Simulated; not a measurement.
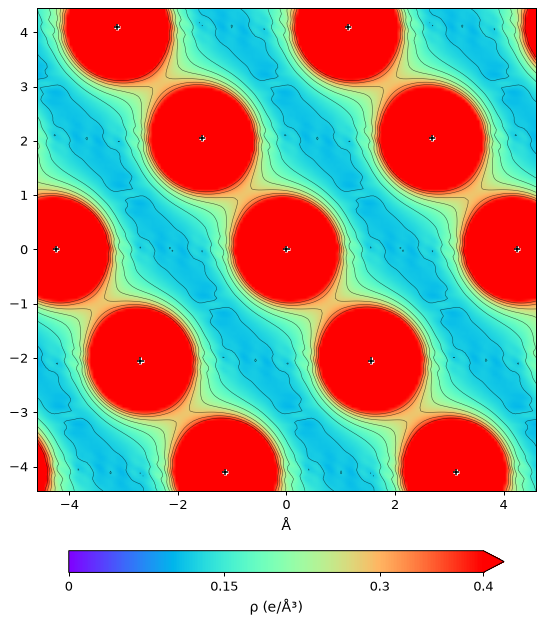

The valence charge density (pseudo) on a plane through atoms (crosses mark nuclei in the plane).

Theory: DFT r2SCAN, scalar-relativistic, plane waves, PAW.

Candidates:
A. ZnCu, a = 5.84 Å, b = 5.84 Å, c = 5.86 Å, α = 90.00°, β = 90.00°, γ = 90.00°. Space group I4₁/amd; a cell that goes back to a database of computed crystals (as listed there, or changed since), not necessarily the ambient phase; computed without spin polarisation.
B. Zn, a = 4.25 Å, b = 4.25 Å, c = 4.25 Å, α = 105.40°, β = 111.54°, γ = 111.54°. Space group I4/mmm; a cell that goes back to a database of computed crystals (as listed there, or changed since), not necessarily the ambient phase.

Which system is this?

Candidate B: Zn on the (011̄) plane of the calculation cell, which holds Zn. Zn–Zn (2.57 Å): ρ at the midpoint is about 0.29 e/Å³.

Run times: of two timed runs behind this (r2SCAN cell relaxation; inputs of 4 atoms), the shorter needed 77 s of wall time and the longer 5.8 min, on one thread of Intel Xeon 6975P-C (Granite Rapids). The hosts were shared, and the program was a development build.
